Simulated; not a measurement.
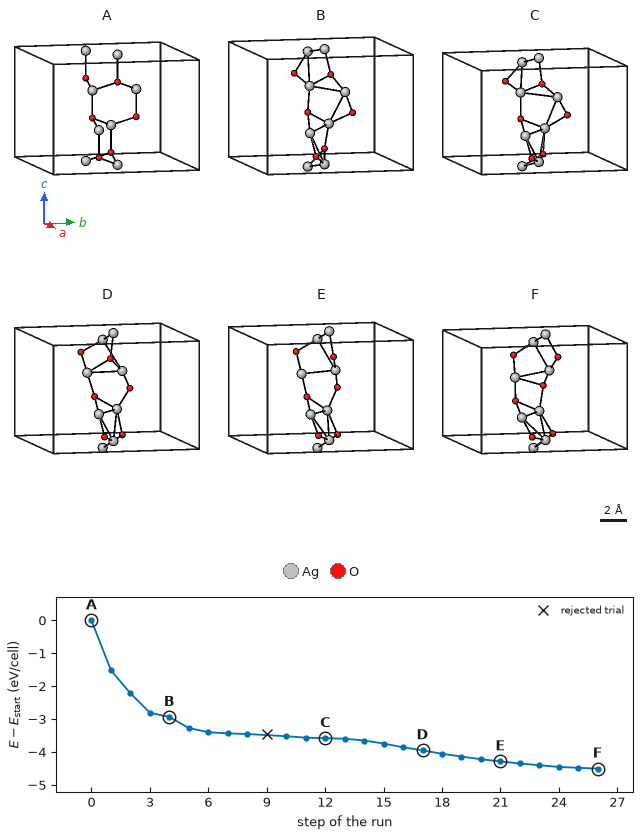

Frames of a relaxation of a wire of composition AgO, marked on the history of the run. Style: ball-and-stick. Shown: the cell of the calculation, with the vacuum cut short, slightly off an axis.

Case: wire along [1 1 1], 12 atoms a period.

Method: DFT PBEsol, scalar-relativistic, plane waves, PAW.

Input
```yaml
crystal:
  lattice:
    - [13.0, 0.0, 0.0]
    - [0.0, 12.8, 0.0]
    - [0.0, 0.0, 8.5725012663]
  atoms:
    - { symbol: Ag, position: [0.5777137664, 0.5, 0.0], spin: 0.3 }
    - { symbol: O, position: [0.5, 0.3632926177, 0.4166666667], spin: 0.3 }
    - { symbol: Ag, position: [0.4222862336, 0.5, 0.3333333333], spin: 0.3 }
    - { symbol: O, position: [0.6554275327, 0.3632926177, 0.0833333333], spin: 0.3 }
    - { symbol: O, position: [0.5, 0.6367073823, 0.4166666667], spin: 0.3 }
    - { symbol: O, position: [0.3445724673, 0.3632926177, 0.75], spin: 0.3 }
    - { symbol: Ag, position: [0.3445724673, 0.3632926177, 0.0], spin: 0.3 }
    - { symbol: Ag, position: [0.6554275327, 0.3632926177, 0.3333333333], spin: 0.3 }
    - { symbol: Ag, position: [0.5, 0.6367073823, 0.6666666667], spin: 0.3 }
    - { symbol: O, position: [0.4222862336, 0.5, 0.0833333333], spin: 0.3 }
    - { symbol: Ag, position: [0.5, 0.3632926177, 0.6666666667], spin: 0.3 }
    - { symbol: O, position: [0.5777137664, 0.5, 0.75], spin: 0.3 }
basis:
  ecutwfc: 420
kpoints:
  mp_grid: { grid: [1, 1, 7] }
hamiltonian:
  xc: pbesol
scf:
  occupations: { method: gaussian, width: 0.05 }
output:
  forces: true
  stress: true
  eigenvalues: true
  populations: true
  write_density: true
  write_potential: true
  elf: true
  volumetric_format: npy
magnetization:
  spin_polarized: true
relax:
  adjacent_minimum: "off"
  f_tol: 0.02
  max_steps: 45
  cell: { fix: [a, b, alpha, beta, gamma], stress_tol: 0.03 }
```

Run as
```bash
dft run input.yaml --threads 4 --pin off --max-ram 9216MiB --backend cpu --events-out ev --progress --plain --runs-dir out
```

What happens along the run?

Answer. The run was cut off at its time limit before the relaxation converged, so the last structure is only a point on the way. The largest move relative to the layer's centre is that of O5, 1.98 Å. Largest moves by element: O 1.98 Å, Ag 1.64 Å. Along the periodic axis the drawn cell goes c 8.573 → 8.229 Å (−4.0 %). Some distances before and after: Ag11–O12 2.143 → 4.429 Å, Ag7–Ag9 4.949 → 2.780 Å, O5–Ag11 4.104 → 2.325 Å, Ag1–Ag8 3.500 → 2.637 Å. New near contacts form: Ag1–Ag3 (3.50 → 2.78 Å), Ag1–Ag7 (3.50 → 2.91 Å), Ag1–Ag8 (3.50 → 2.64 Å), Ag3–Ag8 (3.50 → 2.72 Å). Near contacts open: Ag11–O12 (2.14 → 4.43 Å). Bond angles that change, for instance: O2–Ag11–O6 109.5° → 176.5°, O6–Ag7–O10 109.5° → 175.3°, O5–Ag9–O12 109.5° → 173.2°. Over 25 accepted moves (26 points after the start) the energy falls by 4.501 eV per cell of the calculation. Largest force component: 1.5 eV/Å at the start, 0.21 eV/Å at the end. The line search rejected the trial step at point 9 of the run, counted from 0. Cost: 64 min on 4 threads of Arm Neoverse N1 (shared host), peak memory 3.2 GiB. From step 0 to 4: Ag atoms move most (0.76 Å), energy −2.934 eV per cell of the calculation. From step 4 to 12: O10 moves most (0.49 Å), energy −0.644 eV per cell of the calculation. From step 12 to 17: O5 moves most (0.88 Å), energy −0.367 eV per cell of the calculation. From step 17 to 21: O12 moves most (0.78 Å), energy −0.336 eV per cell of the calculation. From step 21 to 26: O12 moves most (0.84 Å), energy −0.219 eV per cell of the calculation.

```tsv
step	E − E(0), meV/atom	largest force component, eV/Å	note
0	0.00	1.4873	
1	-126.25	0.8540	
2	-184.39	0.5234	
3	-233.55	0.3693	
4	-244.50	0.4896	
5	-272.28	0.1921	
6	-282.99	0.1671	
7	-285.84	0.2259	
8	-287.55	0.3553	
9	-287.37	0.8418	rejected
10	-293.01	0.2628	
11	-296.70	0.1941	
12	-298.19	0.1121	
13	-299.30	0.1544	
14	-303.91	0.3855	
15	-311.56	0.5440	
16	-321.04	0.2493	
17	-328.77	0.2365	
18	-337.48	0.2779	
19	-344.50	0.3677	
20	-351.42	0.2474	
21	-356.80	0.1946	
22	-362.07	0.1585	
23	-366.39	0.2183	
24	-370.84	0.2149	
25	-372.98	0.4316	
26	-375.09	0.2062
```
